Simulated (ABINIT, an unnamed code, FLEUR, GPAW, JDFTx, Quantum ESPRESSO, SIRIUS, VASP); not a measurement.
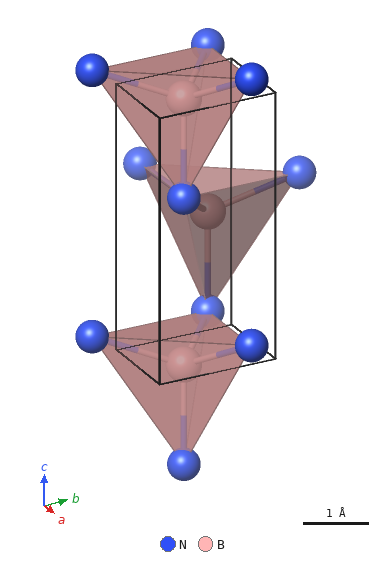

BN, wurtzite, space group P6₃mc (No. 186), a = 2.554 Å, b = 2.554 Å, c = 4.227 Å, α = 90.00°, β = 90.00°, γ = 120.00°. View slightly off an axis, drawn as a polyhedral model. Thin lines show the conventional unit cell, with boundary atoms drawn in all their periodic places. Some neighbours outside the box are added. The cell is a structure listed in the Materials Project. Other forms of this composition are known.

One fixed geometry in eight programs or potential sets. Alike in all runs: functional PBE; k mesh 12 × 12 × 6 on the run's cell of 4 atoms; occupations fermi-dirac, width 0.05 eV; no spin polarisation; no spin-orbit coupling. A dash marks a pressure that wasn't computed or isn't reliable.

| program | gap (eV) | pressure (GPa) |
| --- | --- | --- |
| VASP (PBE potentials, release 64 N, B) | 5.20 | 0.2 |
| SIRIUS (PseudoDojo 0.4.1 standard) | 5.27 | -0.4 |
| GPAW (PAW data 1.2.1) | 5.20 | -1.2 |
| ABINIT (JTH PAW PBE v2.0) | 5.19 | - |
| unnamed code (unnamed-code PAW soft_1) | 5.21 | -0.2 |
| JDFTx (PseudoDojo 0.5 standard) | ? | ? |
| FLEUR (all-electron) | 5.20 | - |
| Quantum ESPRESSO (SSSP 1.3 efficiency) | 5.22 | -1.4 |

Question: What does JDFTx (PseudoDojo 0.5 standard) give?

Answer: A gap of 5.27 eV and a pressure of -0.4 GPa. The other rows span 5.19 to 5.27 eV and -1.4 to 0.2 GPa.

Question: Is this cell larger or smaller than the equilibrium cell of this functional?

Answer: The pressures reach from -1.4 to 0.2 GPa, across zero or close to it, so the programs don't settle the sign.

Gaps are the least found among the computed k-points, which can miss the band edges. Plane-wave pressures hold the error of each finite cutoff.

Notes on single rows: unnamed code (unnamed-code PAW soft_1): the pressure holds a Pulay correction of +0.6 GPa for the finite cutoff; JDFTx (PseudoDojo 0.5 standard): the empty levels aren't tightly converged.

Cost of the runs:

|  | VASP | SIRIUS | GPAW | ABINIT | unnamed code | JDFTx | FLEUR | Quantum ESPRESSO |
| --- | --- | --- | --- | --- | --- | --- | --- | --- |
| wall time | - | - | - | - | 1.5 s | - | - | - |
| run on | 1 core | 1 thread | 1 thread | 1 thread | 1 thread | 1 thread | 1 thread | 1 thread |
| processor | Intel Xeon Platinum 8488C (Sapphire Rapids) | Arm Neoverse V2 | Intel Xeon Platinum 8259CL (Skylake/Cascade Lake) | Intel Xeon Platinum 8488C (Sapphire Rapids) | Intel Xeon at 2.3 GHz | Arm Neoverse V2 | Arm Neoverse V1 | Arm Neoverse V1 |
| launch command | `mpirun -np 1 vasp_std > vasp.out` | several commands | `OMP_NUM_THREADS=1 python run.py` | `abinit run.abi > log 2>&1` | `dft run input.yaml --threads 1 --pin off --max-ram 3584MiB --backend cpu --events-out ev --progress --plain --runs-dir out` | `jdftx -c 1 -i BN.in -o BN.out` | `inpgen -f crystal.txt -profile fastHighL; fleur_MPI` | several commands |

Each time is that of a single run on a host shared with other jobs, which can slow it. A time includes anything else that the run computed. The unnamed code was a development build. The version of Quantum ESPRESSO was 7.5.
